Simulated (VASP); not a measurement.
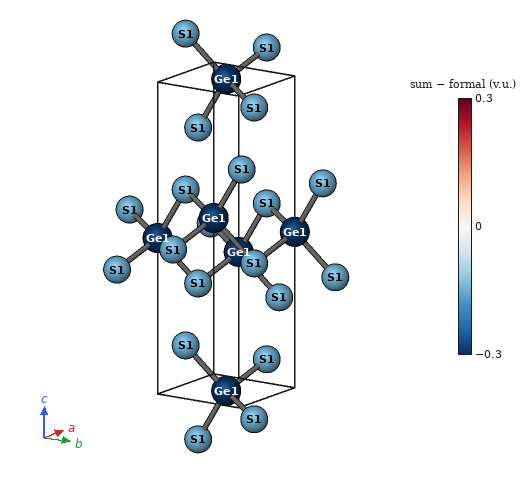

Atoms of GeS2 in space group P4_2/nmc coloured by their computed bond-valence sum less the size of their formal valence (view from a free direction).

Bond valence s = exp((R0 − d)/b), R0 fitted to published crystal structures with b = 0.37 Å; R0 in Å: Ge4+–S 2.206.

The cell is taken from a cell listed in the Materials Project, as set up for an electronic-structure calculation.

```
CELL_PARAMETERS angstrom
3.48735 0.00000 0.00000
0.00000 3.48735 0.00000
0.00000 0.00000 11.38043
ATOMIC_POSITIONS crystal
Ge 0.50000 0.50000 0.00000
Ge 0.00000 0.00000 0.50000
S 0.50000 0.00000 0.12346
S 0.50000 0.00000 0.62346
S 0.00000 0.50000 0.37654
S 0.00000 0.50000 0.87654
```

Site labels: Ge1 at 0.500, 0.500, 0.000; S1 at 0.500, 0.000, 0.123.

**Which site departs most from its formal valence?**

Ge1, whose sum is 3.70 against 4: it is underbonded, its bonds being long for the ion.

**Give the sums of all sites.**

| site | x, y, z | formal valence | bond-valence sum | difference |
| --- | --- | --- | --- | --- |
| Ge1 | 0.500, 0.500, 0.000 | +4 | 3.70 | -0.30 |
| S1 | 0.500, 0.000, 0.123 | −2 | 1.85 | -0.15 |

**Is the structure strained by this measure?**

The global instability index (root mean square of the differences over all atoms) is 0.21 v.u.: above 0.2, which by the usual rule of thumb marks a strained structure, or a parameter that doesn't suit the bond. The cell was not relaxed for this table, and a volume that is off by a few per cent shifts all sums together.

The PBE single point behind this (6 atoms in its input) needed 2.3 min (wall time) on one MPI rank of Intel Xeon Platinum 8488C (Sapphire Rapids). Command: `mpirun -np 1 vasp_std > vasp.out`. The host was shared with other jobs, which can slow a run.
